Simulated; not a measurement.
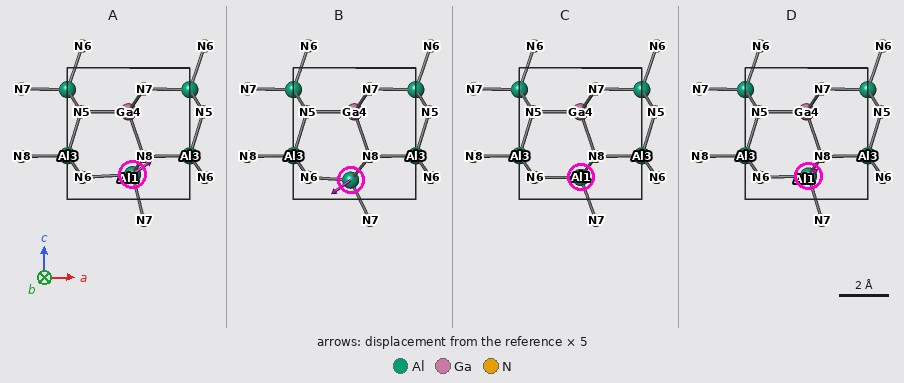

A scan of crystalline Al3GaN4 (Pm): an Al atom (one in each cell of 8 atoms) is moved towards the nearest copy of atom 2 (Al) at 3.095 Å, all else fixed. A ball-and-stick model of the cell of the calculation, seen along the b axis. The ringed atoms are those of the scanned coordinate. Purple arrows: displacements from the reference.

All numbers below come from an electronic-structure code, DFT PBEsol, scalar-relativistic, plane waves, PAW. (plane-wave cutoff 420 eV; k-point mesh 6 × 8 × 4; occupations gaussian; smearing width 0.05 eV; no spin polarisation). Energies (free energies at the smearing named) are counted from the relaxed crystal.

Question: Rank the frames from lowest to highest energy.

Answer: Lowest first: C (the displacement 0.00 Å, 0 meV/cell), D (the displacement −0.10 Å, 98 meV/cell), A (the displacement −0.20 Å, 375 meV/cell), B (the displacement 0.20 Å, 446 meV/cell). Over the whole scan: of the computed points the lowest is at the displacement 0.00 Å, 0 meV/cell. The end points stand at 375 meV/cell (−0.20 Å) and 446 meV/cell (0.20 Å). A fit over the points gives a curvature at zero of about 21 eV/Å². The well is lopsided: at ±0.200 Å the energy is 1.2 times higher on the positive side. At the highest point the shortest interatomic distance is 1.75 Å, against 1.88 Å in the reference. The distortion keeps the space group Pm.

Time and hardware: 10 of the runs behind this (PBEsol single point; inputs of 8 atoms) took 3.2 to 7.9 s of wall time each (median 7.6 s), on 2 threads of AMD EPYC 7R43 (Zen 3) or AMD EPYC 9R45 (Zen 5). Launch command: `dft run input.yaml --threads 2 --pin off --max-ram 5120MiB --backend cpu --events-out ev --progress --plain --runs-dir out`. The hosts were shared, and the program was a development build.
